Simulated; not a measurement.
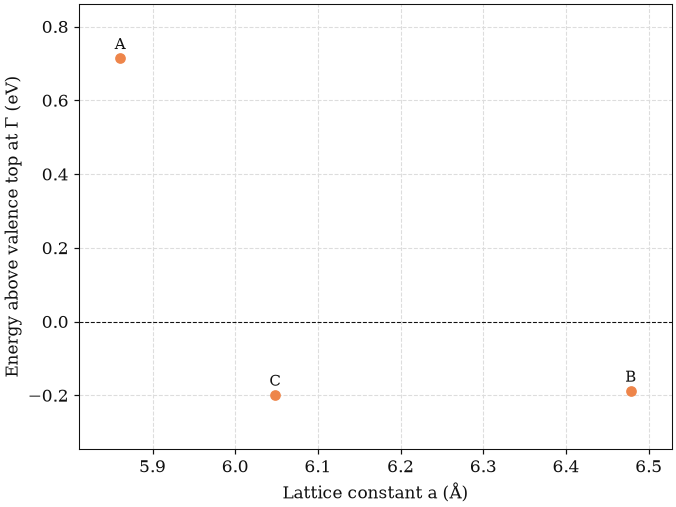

Lowest conduction level at Γ, counted from the valence-band top at Γ, for three zincblende crystals against the lattice constant, each in its database cell. A negative value at Γ means that the s-like level, then filled, lies under the p-like triplet: the bands are inverted and there is no gap. All by the program (PAW made for the crystal) with PBE, without spin-orbit coupling, no moments; potentials: PAW data sets made for the crystal.

Q: Which letter is which compound? They are InP, InAs and InSb.

A: A is InP; B is InSb; C is InAs.

Q: How does the value at Γ change from P to Sb?

A: InP 0.71, InAs −0.20 and InSb −0.19 eV: it falls by 0.90 eV overall, and InAs and InSb lie too close to rank.

| compound | a (Å) | k mesh | Γ (eV) |
| --- | --- | --- | --- |
| InP | 5.861 | 11×11×11 | 0.71 |
| InAs | 6.048 | 10×10×10 | −0.20 |
| InSb | 6.478 | 10×10×10 | −0.19 |

Spin-orbit coupling is left out, which matters for Sb, In and As. LDA, GGA and most meta-GGA functionals understate gaps. Measured InAs has a positive gap at its own volume; this functional understates it. Measured InSb has a positive gap at its own volume; this functional understates it.

Cost: 3 timed runs behind this (inputs of 2 atoms) needed 14 to 19 s of wall time each, on one thread of Arm Neoverse V1 or Intel Xeon Platinum 8488C (Sapphire Rapids), where recorded. Launch command: `dft run input.yaml --threads 1 --pin off --max-ram 2048MiB --backend cpu --events-out ev --progress --plain --runs-dir out`. Some hosts were shared with other jobs. The program was a development build.
